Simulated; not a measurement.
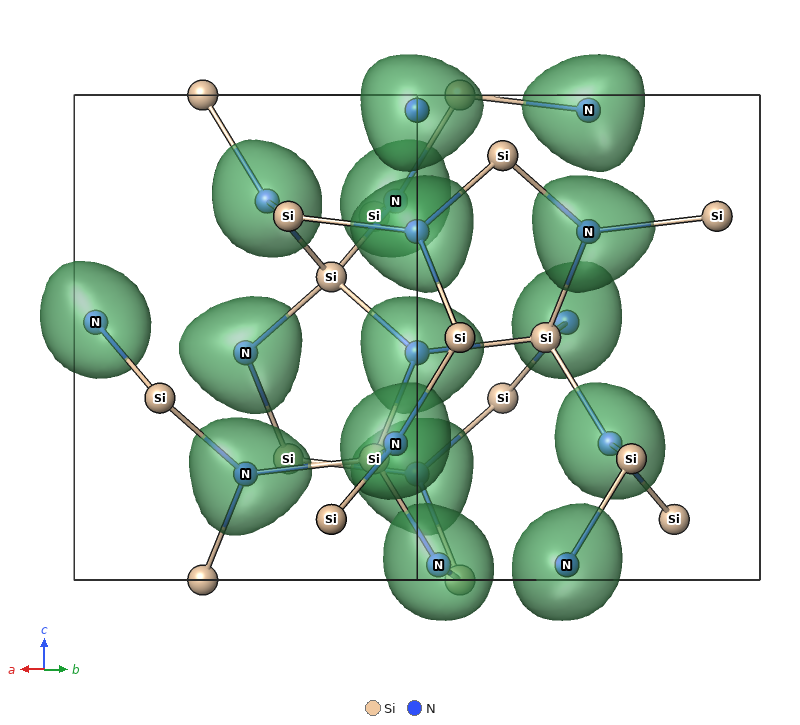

Figure. Si$_{3}$N$_{4}$. Isosurface of the valence pseudo-density at 1 e/Å³ (green), seen along [110]. Sticks mark near contacts.

Space group I-43d; a cell that goes back to a database of computed crystals (as listed there, or changed since), not necessarily the ambient phase; computed pressure about −6 GPa in this cell.

Level of theory: DFT, r2SCAN, plane-wave PAW, default files, scalar-relativistic.

**What does this surface tell about the bonding?**

At this value the density breaks into separate islands; it holds about 45 % of the electrons treated as valence. It bridges none of the near contacts. It is pinched off along the shortest Si–N (1.76 Å) contacts. On the grid the lowest density along these lines, outside the cores, is 0.81 e/Å³ (Si–N, 1.76 Å).

Run time: the run behind this (14 atoms in its input) took 30 s (wall time) on one thread of Arm Neoverse V1. The host was shared, so the time is rough. The program was a development build.
